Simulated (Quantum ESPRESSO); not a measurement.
# HfO2: band-structure run (part 2 of 3)

The same run, continued: HfO2 (12 atoms in the cell); Kohn-Sham DFT of a periodic cell, LDA, GBRV 1.5 LDA, no spin polarisation (Quantum ESPRESSO 7.5); cutoff 612.26 eV, 5×5×5 k-mesh, fermi-dirac of 0.05 eV. The structure derives from an entry of the Crystallography Open Database.

Geometry of the input (Å; fractional positions):
```
5.1180  0.0000  0.0000
0.0000  5.1857  0.0000
-0.8587  0.0000  5.2139
Hf 0.2755  0.4603  0.7080
Hf 0.7245  0.9603  0.7920
Hf 0.7245  0.5397  0.2920
Hf 0.2755  0.0397  0.2080
O  0.0742  0.1684  0.8467
O  0.9258  0.6684  0.6533
O  0.9258  0.8316  0.1533
O  0.0742  0.3316  0.3467
O  0.4487  0.7419  0.9801
O  0.5513  0.2419  0.5199
O  0.5513  0.2581  0.0199
O  0.4487  0.7581  0.4801
```

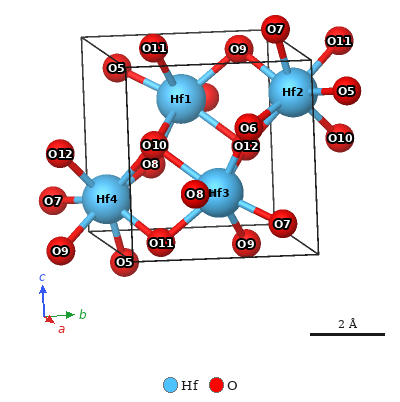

**Figure 1.** The structure (ball-and-stick view of the cell of the calculation, seen slightly off an axis; bonded neighbours outside the cell are drawn too; atoms are numbered from 1 in the order of the input).

What the program printed, continued
```
     total energy              =    -894.67248497 Ry
     estimated scf accuracy    <       0.00000020 Ry

     iteration #  9     ecut=    45.00 Ry     beta= 0.50
     Davidson diagonalization with overlap
     ethr =  2.06E-10,  avg # of iterations =  3.2

     negative rho (up, down):  4.568E-01 0.000E+00

     total energy              =    -894.67248502 Ry
     estimated scf accuracy    <          6.3E-09 Ry

     iteration # 10     ecut=    45.00 Ry     beta= 0.50
     Davidson diagonalization with overlap
     ethr =  6.61E-12,  avg # of iterations =  4.2

     negative rho (up, down):  4.568E-01 0.000E+00

     total energy              =    -894.67248502 Ry
     estimated scf accuracy    <          3.7E-09 Ry

     iteration # 11     ecut=    45.00 Ry     beta= 0.50
     Davidson diagonalization with overlap
     ethr =  3.89E-12,  avg # of iterations =  2.2

     negative rho (up, down):  4.568E-01 0.000E+00

     End of self-consistent calculation

          k = 0.0000 0.0000 0.0000 (  4761 PWs)   bands (ev):

   -49.8799 -49.8601 -49.8564 -49.8557 -18.9834 -18.9527 -18.9275 -18.7262
   -18.6691 -18.6301 -18.6066 -18.5691 -18.5407 -18.5263 -18.4789 -18.4256
    -7.3960  -5.9796  -5.8168  -5.7942  -5.2925  -5.2269  -5.1646  -5.0413
     4.8208   4.9175   5.4469   5.6911   5.8019   6.1333   6.9817   7.2530
     7.3912   7.5784   7.6367   7.7576   8.3621   8.4630   8.5152   8.5422
     8.7753   9.2265   9.2978   9.3733   9.8336   9.8560  10.2122  10.3808
    14.7705  15.3668  15.5392  15.7587  15.9492  16.1800  16.4673  16.6288
    16.8871  16.9893  17.6323  17.6699  17.8548  18.2905

          k = 0.0000 0.0000 0.1963 (  4771 PWs)   bands (ev):

   -49.8779 -49.8615 -49.8565 -49.8563 -18.9570 -18.9125 -18.9090 -18.7571
   -18.6899 -18.6211 -18.6013 -18.5886 -18.5413 -18.5200 -18.4853 -18.4646
    -7.2335  -5.9278  -5.8746  -5.7824  -5.3844  -5.2502  -5.2285  -5.0708
     4.9426   5.1245   5.7151   5.7571   5.9794   6.2301   6.8014   7.1204
     7.1554   7.4913   7.7297   7.8505   8.0907   8.3180   8.5361   8.7121
     8.8080   8.9986   9.1265   9.5350   9.5580   9.8081  10.0856  10.2314
    14.8406  15.2880  15.3594  15.8605  16.1678  16.2048  16.7881  16.8112
    16.9152  17.1465  17.3729  17.6980  18.1527  18.3894

          k = 0.0000 0.0000 0.3926 (  4780 PWs)   bands (ev):

   -49.8726 -49.8662 -49.8567 -49.8566 -18.8852 -18.8639 -18.8308 -18.7906
   -18.7699 -18.6638 -18.5834 -18.5806 -18.5551 -18.5328 -18.5105 -18.4997
    -6.8013  -6.2575  -5.8069  -5.7469  -5.3898  -5.3499  -5.2920  -5.1716
     5.3134   5.6973   5.7352   6.0549   6.3590   6.4543   6.6288   6.6977
     6.8318   7.4986   7.6544   7.7244   7.8866   8.2076   8.2091   8.6766
     8.7138   8.9185   9.0839   9.4356   9.6628   9.6816   9.7884   9.9794
    14.9734  15.1153  15.4249  15.6056  16.3502  16.4548  16.9754  17.0200
    17.1211  17.1868  17.7787  17.8486  18.0997  18.4029

          k = 0.0000 0.1974 0.0000 (  4761 PWs)   bands (ev):

   -49.8783 -49.8629 -49.8555 -49.8554 -18.9594 -18.9333 -18.8911 -18.7308
   -18.6951 -18.6283 -18.6282 -18.5878 -18.5372 -18.5142 -18.5120 -18.4307
    -7.2268  -5.9731  -5.7699  -5.7688  -5.4492  -5.2544  -5.2001  -5.1055
     5.0362   5.2041   5.2102   5.7621   6.0878   6.2115   6.7940   6.8936
     7.1424   7.5157   7.7623   7.8978   8.2137   8.4385   8.6247   8.7367
     8.8210   9.2754   9.3813   9.3844   9.5055   9.6282  10.1583  10.2438
    15.1054  15.4169  15.5377  15.6268  16.0294  16.1042  16.5446  16.8226
    16.9244  17.0063  17.5371  17.8549  18.1300  18.2729

          k = 0.0000 0.1974 0.1963 (  4771 PWs)   bands (ev):

   -49.8764 -49.8632 -49.8569 -49.8556 -18.9392 -18.8935 -18.8816 -18.7675
   -18.7003 -18.6409 -18.6118 -18.5964 -18.5363 -18.5215 -18.5136 -18.4542
    -7.0838  -5.9595  -5.8502  -5.7496  -5.4942  -5.2924  -5.2298  -5.1176
     5.2300   5.3104   5.4278   5.8594   6.1500   6.3325   6.7142   6.8157
     7.0523   7.6079   7.6834   7.8845   8.0588   8.3350   8.5259   8.7601
     8.9118   9.0063   9.0802   9.3120   9.5787   9.6515  10.0208  10.1586
    15.0147  15.3661  15.4879  15.7594  15.9457  16.3162  16.6963  16.7839
    17.0362  17.1866  17.4556  17.8755  18.0487  18.4250

          k = 0.0000 0.1974 0.3926 (  4762 PWs)   bands (ev):

   -49.8716 -49.8661 -49.8577 -49.8567 -18.8740 -18.8577 -18.8273 -18.7850
   -18.7779 -18.6838 -18.5986 -18.5781 -18.5520 -18.5302 -18.5133 -18.4920
    -6.7020  -6.2171  -5.8949  -5.7941  -5.4206  -5.3026  -5.2870  -5.2054
     5.5452   5.7602   5.7892   6.0749   6.2138   6.4458   6.5545   6.8246
     6.9213   7.2292   7.5729   7.8011   8.0711   8.1725   8.3728   8.5539
     8.5922   8.7980   9.2352   9.3461   9.4786   9.6834   9.8463   9.8804
    15.0192  15.1796  15.5184  15.6487  16.1082  16.3270  16.9413  16.9642
    17.0970  17.2099  17.6593  17.8449  18.2747  18.6668

          k = 0.0000 0.3948 0.0000 (  4765 PWs)   bands (ev):

   -49.8740 -49.8683 -49.8551 -49.8549 -18.9014 -18.8870 -18.8061 -18.7671
   -18.7484 -18.6783 -18.6130 -18.6060 -18.5690 -18.5663 -18.4772 -18.4478
    -6.7743  -6.2178  -5.7322  -5.7321  -5.5226  -5.3416  -5.2471  -5.2349
     5.1770   5.2919   5.7172   6.1234   6.1874   6.4392   6.5213   6.5427
     6.7940   7.3844   7.7004   7.7997   8.0671   8.4460   8.7147   8.7549
     8.9707   9.0252   9.3199   9.3825   9.5113   9.6253   9.9559  10.0212
    15.3606  15.3782  15.7578  15.8720  15.9150  16.3344  16.4929  16.5482
    17.0549  17.3069  17.6458  17.8808  18.1828  18.4666

          k = 0.0000 0.3948 0.1963 (  4772 PWs)   bands (ev):

   -49.8725 -49.8675 -49.8564 -49.8557 -18.8928 -18.8573 -18.8148 -18.7963
   -18.7367 -18.7023 -18.6142 -18.5911 -18.5639 -18.5523 -18.4874 -18.4621
    -6.6835  -6.1892  -5.8388  -5.8225  -5.4522  -5.3474  -5.2636  -5.2185
     5.3716   5.4817   5.8005   6.1384   6.1817   6.3327   6.5656   6.7983
     6.8777   7.3456   7.5137   7.7406   8.1263   8.2661   8.4848   8.7349
     8.8603   9.0300   9.1368   9.3448   9.5416   9.6419   9.8394   9.9708
    15.2895  15.3882  15.5455  15.6714  16.0842  16.3584  16.5521  16.6900
    17.0138  17.2087  17.6934  17.7482  18.4532  18.5616

          k = 0.0000 0.3948 0.3926 (  4746 PWs)   bands (ev):

   -49.8691 -49.8667 -49.8585 -49.8578 -18.8514 -18.8387 -18.8283 -18.7991
   -18.7633 -18.7245 -18.6080 -18.5918 -18.5455 -18.5362 -18.5008 -18.4886
    -6.4393  -6.1462  -6.0711  -5.9724  -5.3534  -5.3164  -5.2794  -5.2580
     5.7958   5.8533   5.9425   6.0777   6.3034   6.4667   6.6346   6.8110
     7.0053   7.1368   7.4756   7.6779   7.8062   8.0369   8.3383   8.4330
     8.6456   8.8161   9.3030   9.3759   9.4953   9.6100   9.7375   9.8157
    15.1919  15.2497  15.4292  15.5010  16.1417  16.2213  16.8155  16.8988
    17.0844  17.1489  17.5841  17.6601  18.6290  18.6518

          k = 0.2000 0.0000 0.0329 (  4772 PWs)   bands (ev):

   -49.8778 -49.8607 -49.8585 -49.8551 -18.9463 -18.9424 -18.9003 -18.7455
   -18.6595 -18.6244 -18.6219 -18.5943 -18.5372 -18.5342 -18.4873 -18.4567
    -7.2362  -5.9220  -5.8285  -5.8099  -5.3580  -5.2785  -5.1844  -5.1036
     4.9295   5.0971   5.2366   5.7648   5.8353   6.4023   6.9369   6.9430
     7.2980   7.3664   7.7297   7.9672   7.9811   8.3992   8.7441   8.8041
     9.0101   9.0816   9.2968   9.4573   9.7585   9.8165   9.8690  10.3497
    14.8583  14.9809  15.4499  15.7223  16.1451  16.3366  16.5055  16.7109
    16.9811  17.1515  17.5189  17.7948  17.9317  18.3404

          k = 0.2000 0.0000 0.2293 (  4768 PWs)   bands (ev):

   -49.8746 -49.8630 -49.8598 -49.8547 -18.8950 -18.8888 -18.8799 -18.7652
   -18.7092 -18.6129 -18.6110 -18.6003 -18.5510 -18.5463 -18.5145 -18.4902
    -7.0200  -5.8736  -5.8674  -5.7375  -5.4814  -5.4415  -5.2175  -5.1286
     5.0892   5.2977   5.5561   5.8525   6.0973   6.3395   6.8602   7.0514
     7.1672   7.3392   7.3835   7.6122   8.1316   8.2841   8.7599   8.8452
     8.9411   9.0242   9.1814   9.4310   9.4757   9.6626   9.8792  10.2816
    14.6969  15.0535  15.3382  15.8730  16.2146  16.3241  16.7427  16.8829
    17.0595  17.2796  17.4536  17.8765  18.1092  18.5531

          k = 0.2000 0.0000 0.4256 (  4780 PWs)   bands (ev):

   -49.8688 -49.8679 -49.8605 -49.8550 -18.8549 -18.8484 -18.8168 -18.8009
   -18.7627 -18.7153 -18.6072 -18.5885 -18.5399 -18.5219 -18.5127 -18.5051
    -6.5961  -6.2820  -5.8043  -5.6980  -5.5479  -5.3917  -5.2932  -5.2099
     5.3481   5.7885   5.9234   6.0533   6.2424   6.3427   6.4634   6.8436
     7.1648   7.3021   7.3482   7.7000   7.8684   8.3042   8.4339   8.4753
     8.8729   8.9836   9.1950   9.2372   9.4028   9.6479   9.9854   9.9858
    14.7365  15.0218  15.3994  15.7378  16.3025  16.3457  16.7174  16.9789
    17.0678  17.4083  17.8071  18.0842  18.1292  19.0226

          k = 0.2000 0.0000-0.3597 (  4771 PWs)   bands (ev):

   -49.8736 -49.8627 -49.8602 -49.8557 -18.9193 -18.8658 -18.8419 -18.8169
   -18.7156 -18.6928 -18.6043 -18.6022 -18.5260 -18.5208 -18.5005 -18.4598
    -6.7985  -6.1509  -5.8371  -5.7673  -5.4288  -5.3088  -5.2711  -5.2495
     5.3567   5.5425   5.8111   5.8850   6.2633   6.4235   6.5086   6.8939
     7.2243   7.3343   7.6106   7.8052   8.0375   8.1561   8.3260   8.4643
     8.6636   9.0838   9.1332   9.4654   9.5022   9.6754   9.8246  10.0297
    14.8712  15.0818  15.4766  15.5656  16.2432  16.3689  16.5791  16.9199
    16.9323  17.3634  17.9915  18.0792  18.2871  18.3695

          k = 0.2000 0.0000-0.1634 (  4766 PWs)   bands (ev):

   -49.8774 -49.8606 -49.8571 -49.8570 -18.9516 -18.9383 -18.8897 -18.7870
   -18.6462 -18.6309 -18.6164 -18.6146 -18.5310 -18.5248 -18.4937 -18.4266
    -7.1569  -5.9152  -5.8784  -5.8437  -5.2879  -5.2737  -5.2382  -5.1555
     4.9833   5.2587   5.4233   5.7533   5.9158   6.5936   6.7201   6.9547
     6.9577   7.5253   7.6498   8.0881   8.2111   8.4585   8.6332   8.7424
     8.9476   9.0015   9.0123   9.3145   9.6050   9.7377   9.9594  10.2736
    14.9760  15.1179  15.4139  15.6952  16.0573  16.1578  16.4506  16.7317
    17.1927  17.3187  17.5254  17.9170  18.0323  18.3564

          k = 0.2000 0.1974 0.0329 (  4774 PWs)   bands (ev):

   -49.8764 -49.8630 -49.8575 -49.8552 -18.9409 -18.9085 -18.8794 -18.7602
   -18.6892 -18.6348 -18.6213 -18.5949 -18.5500 -18.5214 -18.5063 -18.4514
    -7.0891  -5.9465  -5.7940  -5.7778  -5.4883  -5.2753  -5.2322  -5.1527
     5.0257   5.2513   5.4635   5.7804   6.0299   6.3400   6.7535   6.8469
     7.2787   7.3710   7.4667   8.0367   8.1395   8.4036   8.6664   8.7817
     8.9488   9.1297   9.3509   9.4612   9.5209   9.6483   9.8569  10.1934
    14.9106  15.1965  15.5009  15.7486  16.0295  16.3025  16.5672  16.7707
    16.9647  17.2756  17.3536  17.9946  18.2123  18.3408

          k = 0.2000 0.1974 0.2293 (  4761 PWs)   bands (ev):

   -49.8734 -49.8639 -49.8595 -49.8554 -18.8874 -18.8770 -18.8627 -18.7631
   -18.7293 -18.6521 -18.6074 -18.5954 -18.5575 -18.5371 -18.5234 -18.4769
    -6.8885  -5.9508  -5.8284  -5.8018  -5.4714  -5.4076  -5.2381  -5.2038
     5.1848   5.4950   5.6934   5.9116   6.2426   6.2784   6.6931   6.8337
     7.0902   7.3070   7.5560   7.7765   8.0317   8.4172   8.6162   8.6593
     8.9129   9.0528   9.2036   9.3881   9.4682   9.6369   9.6710  10.1578
    14.7009  15.2653  15.4118  15.8837  16.0032  16.3530  16.7157  16.8640
    16.9543  17.3501  17.5741  18.0014  18.1632  18.5851

          k = 0.2000 0.1974 0.4256 (  4756 PWs)   bands (ev):

   -49.8683 -49.8672 -49.8607 -49.8559 -18.8837 -18.8693 -18.8220 -18.7635
   -18.7580 -18.7271 -18.6004 -18.5681 -18.5467 -18.5260 -18.5157 -18.4935
    -6.5176  -6.2910  -5.9254  -5.8097  -5.3907  -5.3709  -5.3248  -5.1961
     5.5316   5.8173   5.9062   6.1284   6.2203   6.3785   6.6338   6.7001
     7.1178   7.2311   7.4254   7.7132   8.0476   8.2951   8.3330   8.3806
     8.7252   8.9115   9.1535   9.3977   9.4486   9.5577   9.7082   9.9795
    14.7323  15.1360  15.4497  15.7365  16.0930  16.4094  16.6371  16.8090
    17.1700  17.4030  17.6045  17.9879  18.3664  18.8392

          k = 0.2000 0.1974-0.3597 (  4777 PWs)   bands (ev):

   -49.8725 -49.8634 -49.8601 -49.8561 -18.9311 -18.8903 -18.8509 -18.7934
   -18.7183 -18.6970 -18.5977 -18.5785 -18.5277 -18.5184 -18.5001 -18.4627
    -6.7386  -6.1268  -5.9967  -5.7635  -5.4628  -5.3595  -5.2133  -5.1532
     5.4668   5.6816   5.9069   5.9248   6.2413   6.4029   6.5300   6.9348
     7.0553   7.1763   7.6461   7.9262   7.9846   8.2577   8.3195   8.5179
     8.8021   8.9108   9.0805   9.1871   9.4579   9.5999   9.8711   9.9721
    14.9422  15.1182  15.4198  15.6637  16.1106  16.3272  16.5178  16.9118
    17.0833  17.1454  17.7441  17.8774  18.4477  18.5457

          k = 0.2000 0.1974-0.1634 (  4772 PWs)   bands (ev):

   -49.8760 -49.8628 -49.8570 -49.8563 -18.9609 -18.9051 -18.8910 -18.7792
   -18.6830 -18.6438 -18.6164 -18.5985 -18.5409 -18.5073 -18.4976 -18.4323
    -7.0370  -6.0051  -5.8839  -5.7450  -5.4943  -5.3152  -5.1477  -5.1429
     5.2205   5.2850   5.5392   5.8474   5.9956   6.5195   6.6129   6.8194
     7.1413   7.3946   7.5327   8.1457   8.1638   8.5177   8.6068   8.7154
     8.8166   9.0806   9.1440   9.2280   9.4233   9.6381   9.9274  10.1411
    15.0991  15.2460  15.5006  15.5644  16.0014  16.1637  16.4535  16.8537
    17.0139  17.3063  17.6578  17.6900  18.1386  18.4231

          k = 0.2000 0.3948 0.0329 (  4761 PWs)   bands (ev):

   -49.8725 -49.8675 -49.8564 -49.8556 -18.9036 -18.8605 -18.8358 -18.7732
   -18.7537 -18.6980 -18.6056 -18.5870 -18.5570 -18.5452 -18.4900 -18.4617
    -6.6961  -6.2121  -5.7408  -5.7231  -5.5586  -5.3981  -5.2618  -5.2196
     5.1739   5.5105   5.8272   6.1505   6.2550   6.3751   6.4183   6.6892
     6.9581   7.4199   7.4788   7.7458   8.1773   8.2806   8.5444   8.7156
     8.9027   9.0842   9.3463   9.4121   9.4785   9.6431   9.8076   9.8614
    15.0783  15.2885  15.6122  15.8360  16.1827  16.3275  16.5224  16.6384
    16.9091  17.1109  17.8383  18.1101  18.2126  18.4432

          k = 0.2000 0.3948 0.2293 (  4746 PWs)   bands (ev):

   -49.8702 -49.8666 -49.8584 -49.8569 -18.8667 -18.8533 -18.8171 -18.7735
   -18.7569 -18.7309 -18.5960 -18.5942 -18.5562 -18.5455 -18.5070 -18.4800
    -6.5385  -6.1152  -5.9471  -5.8777  -5.4208  -5.3446  -5.3046  -5.2773
     5.3426   5.6727   5.9738   6.1624   6.3075   6.3890   6.6057   6.8686
     7.0426   7.1253   7.4684   7.5674   8.1509   8.2575   8.3722   8.6444
     8.8500   9.0220   9.0822   9.3202   9.4898   9.5608   9.7433   9.8582
    14.9395  15.3038  15.5475  15.7451  16.0646  16.4348  16.5438  16.7714
    16.8595  17.1197  17.8801  17.9912  18.5405  18.6986

          k = 0.2000 0.3948 0.4256 (  4745 PWs)   bands (ev):

   -49.8672 -49.8663 -49.8604 -49.8582 -18.8986 -18.8863 -18.8435 -18.8135
   -18.7068 -18.6944 -18.5894 -18.5748 -18.5374 -18.5346 -18.5056 -18.4892
    -6.3391  -6.2220  -6.1622  -5.9774  -5.3589  -5.3400  -5.2357  -5.1953
     5.7324   5.8284   6.1014   6.1779   6.3765   6.4390   6.5849   6.6760
     7.1073   7.3511   7.5075   7.6793   7.9061   8.0327   8.2794   8.3763
     8.6040   8.7998   9.1908   9.3089   9.3946   9.5139   9.7089   9.8117
    14.8743  15.1441  15.5314  15.7412  15.8837  16.2820  16.6239  16.8560
    16.9610  17.2384  17.5960  17.7998  18.6254  18.7312

          k = 0.2000 0.3948-0.3597 (  4750 PWs)   bands (ev):

   -49.8697 -49.8661 -49.8590 -49.8574 -18.9341 -18.9149 -18.8632 -18.8307
   -18.6933 -18.6634 -18.5853 -18.5593 -18.5410 -18.5225 -18.4884 -18.4698
    -6.5587  -6.2859  -6.0388  -5.9102  -5.3873  -5.3569  -5.1534  -5.1272
     5.6917   5.8343   5.9700   6.1749   6.2019   6.4397   6.5397   6.9200
     7.0130   7.2031   7.5264   7.6496   7.8848   8.0980   8.4322   8.6114
     8.7508   8.8569   9.1974   9.2474   9.3026   9.4778   9.7350   9.8574
    14.9763  15.0806  15.5550  15.7405  15.9082  16.2209  16.4977  16.7662
    17.1289  17.2986  17.4197  17.6203  18.5011  18.6368

          k = 0.2000 0.3948-0.1634 (  4768 PWs)   bands (ev):

   -49.8722 -49.8673 -49.8565 -49.8561 -18.9447 -18.9104 -18.8521 -18.7857
   -18.7240 -18.6717 -18.5960 -18.5771 -18.5496 -18.5265 -18.4772 -18.4494
    -6.7123  -6.2940  -5.8371  -5.7876  -5.4697  -5.3984  -5.1637  -5.1429
     5.3363   5.6253   5.9127   6.0444   6.1315   6.3354   6.5241   6.7159
     6.9652   7.2831   7.6204   7.8683   8.1002   8.3535   8.3846   8.7432
     8.9379   9.0025   9.2684   9.3539   9.4042   9.4954   9.7895   9.8792
    15.1173  15.2154  15.7033  15.7853  15.8722  16.3102  16.4452  16.5980
    17.0709  17.3333  17.5172  17.7358  18.3682  18.3849

          k = 0.4000 0.0000 0.0659 (  4763 PWs)   bands (ev):
```

Time and hardware: the LDA band structure behind this (12 atoms in its input) needed 13 min (wall time) on one thread of Arm Neoverse V1. The host was shared with other jobs.
